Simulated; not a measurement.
System: Li₂ZrN₂, space group P-3m1 (No. 164).

Starting cell:
```xyz
5
Lattice="3.2585 0.0000 0.0000 -1.6293 2.8220 0.0000 0.0000 0.0000 5.4181" Properties=species:S:1:pos:R:3 pbc="T T T"
Li    1.6293    0.9407    2.0728
Li    0.0000    1.8813    3.3453
Zr    0.0000    0.0000    0.0000
N     1.6293    0.9407    4.2123
N     0.0000    1.8813    1.2058
```

Computed with an electronic-structure code: Born effective charges by linear response at the zone centre, in units of the proton charge, Cartesian axes of the given cell; DFT, PBEsol, plane waves, PAW. Level: PBEsol, no spin polarisation.

- periodic directions: 3
- potentials: PAW
- wave cutoff: 420 eV
- k mesh: 9×9×4

Predict the mean Born effective charge of each atom. The cases: Li 1; Li 2; Zr; N 1; N 2.

The largest in size is that of Zr, 4.95 e, and the charges add up to 0.00 e. Zr is the most anisotropic: its diagonal components run from 2.40 to 6.22 e.

```csv
atom,mean Born effective charge (e),Born charge xx (e),Born charge zz (e)
Li 1,0.89,0.697,1.276
Li 2,0.89,0.697,1.276
Zr,4.95,6.218,2.402
N 1,-3.36,-3.806,-2.476
N 2,-3.36,-3.806,-2.476
```

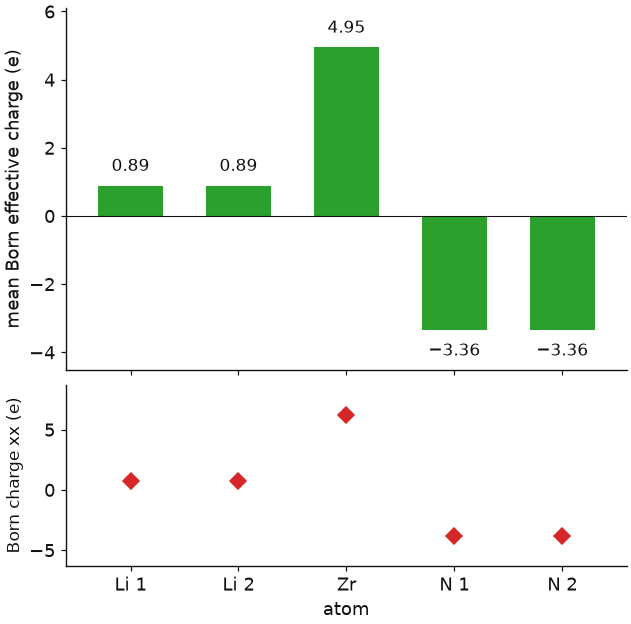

Caveats: response not fully shown to be converged on the k mesh.

Timing: the PBEsol phonon run behind this took 16 s of wall time on 4 threads of AMD EPYC 9R45 (Zen 5), with a peak memory of 0.92 GiB. Command: `dft run input.yaml --threads 4 --pin off --max-ram 5529MiB --backend cpu --events-out ev --progress --plain --runs-dir out`. The host was shared, so the time is rough. The program was a development build.
